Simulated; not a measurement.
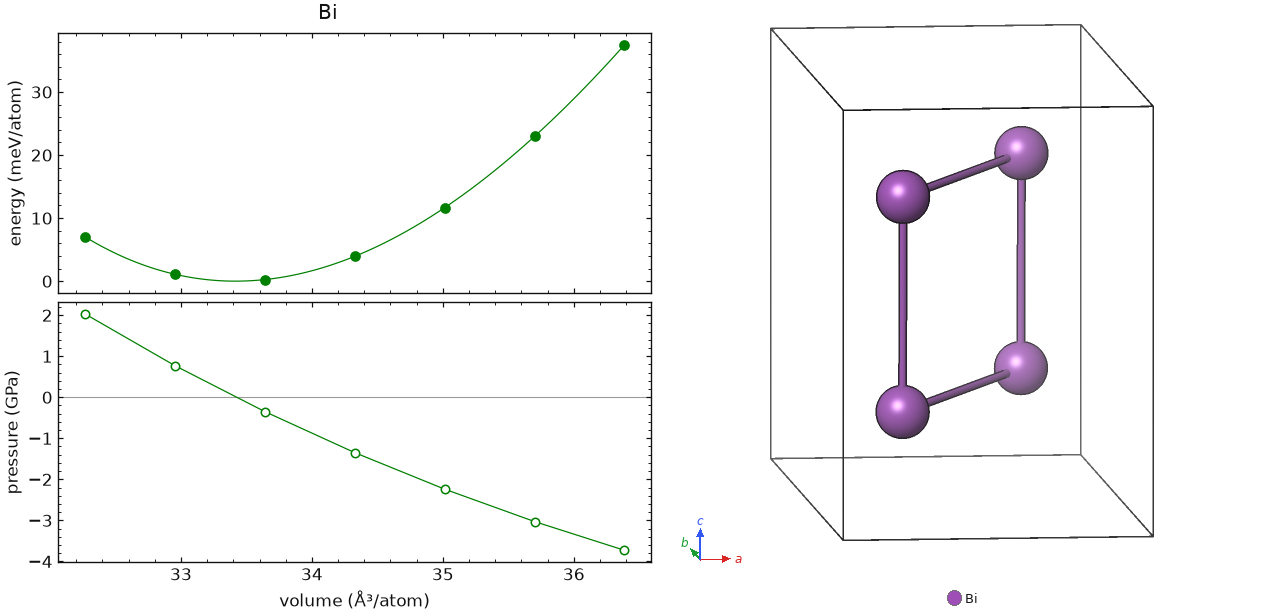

Energy and pressure against volume for Bi, space group P2_1/m (No. 11). The conventional cell is drawn beside the plot.

A third-order Birch–Murnaghan fit gives V0 = 33.42 Å³/atom, B0 = 53.4 GPa and B′ = 4.7. The energy is 7.03 meV/atom at volume 32.27 Å³/atom and 37.48 meV/atom at 36.39 Å³/atom; the lowest computed point is at volume 33.64 Å³/atom (0.25 meV/atom). The pressure falls from 2.03 GPa at volume 32.27 Å³/atom to −3.73 GPa at 36.39 Å³/atom, and changes sign near 33.43 Å³/atom.

Method: all-electron LAPW DFT, no spin polarisation; energies at scaled volumes of the given cell, shape and fractions fixed, counted from the fit's minimum, third-order Birch-Murnaghan fit. Level: PBEsol.

```csv
setting,value
k mesh,6×6×4
occupations,Fermi–Dirac
smearing width,0.05 eV
potentials,"all electron LAPW, scalar relativistic"
program settings,basis error eV/atom 0.001
```

Cell as given: a = 4.658 Å, b = 4.526 Å, c = 6.521 Å, α = 90.00°, β = 93.04°, γ = 90.00°; 4 atoms.

Limits of the calculation: spin-orbit coupling left out, heavy elements; the atomic fractions, and in a volume scan the shape, are frozen while scaling, which makes layered, chain and framework solids too stiff.

The PBEsol equation of state behind this (4 atoms in its input) took 3.7 min (wall time) on 2 threads of Intel Xeon Platinum 8488C (Sapphire Rapids). The host was shared, and the program was a development build.
